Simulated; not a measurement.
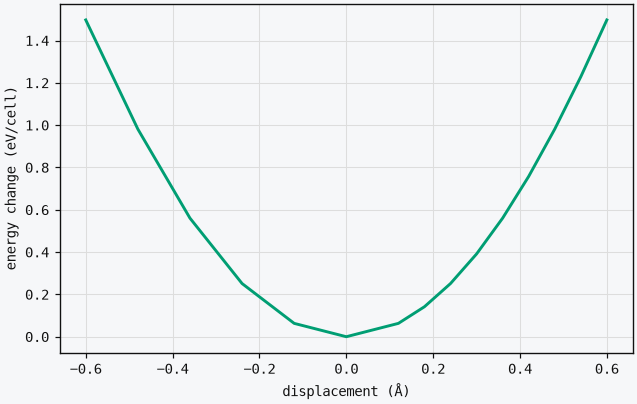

The picture above shows the energy change against displacement.

How it was computed, with an electronic-structure code: one atom of a crystal moved along a line, all else fixed, by plane-wave density functional theory with PAW datasets, free energies less that of the undisturbed cell, pressure positive in compression; scalar-relativistic. Level: PBEsol, no spin polarisation.

For which of these solids was it computed?
A. Ta₂O₅, Pmmm (No. 47), 13.0 Å³/atom, direction [-0.84668, 0.0, 0.5321], moved atom 1
B. WS₂, R3m (No. 160), 17.7 Å³/atom, direction [0.0, 0.76264, -0.64682], moved atom 5
C. Al₂Cu, Fm-3m (No. 225), 15.6 Å³/atom, direction [0.0, 0.0, 1.0], moved atom 9

Answer. C, Al₂Cu: energy change from 0.00 eV/cell to 1.50 eV/cell. The others give: Ta₂O₅, energy change from −0.16 eV/cell to 1.95 eV/cell; WS₂, energy change from 0.0000 eV/cell to 0.3938 eV/cell.

For Ta₂O₅, limits of the calculation: atoms far too close at some points of the scan.

For WS₂, limits of the calculation: reference crystal is not relaxed.

Cost: 29 of the runs behind this (PBEsol single point; inputs of 7 to 12 atoms) took 6.9 to 28 s of wall time each (median 18 s), on 1 to 2 threads of AMD EPYC 9R45 (Zen 5) or Intel Xeon 6975P-C (Granite Rapids). The hosts were shared, and the program was a development build.
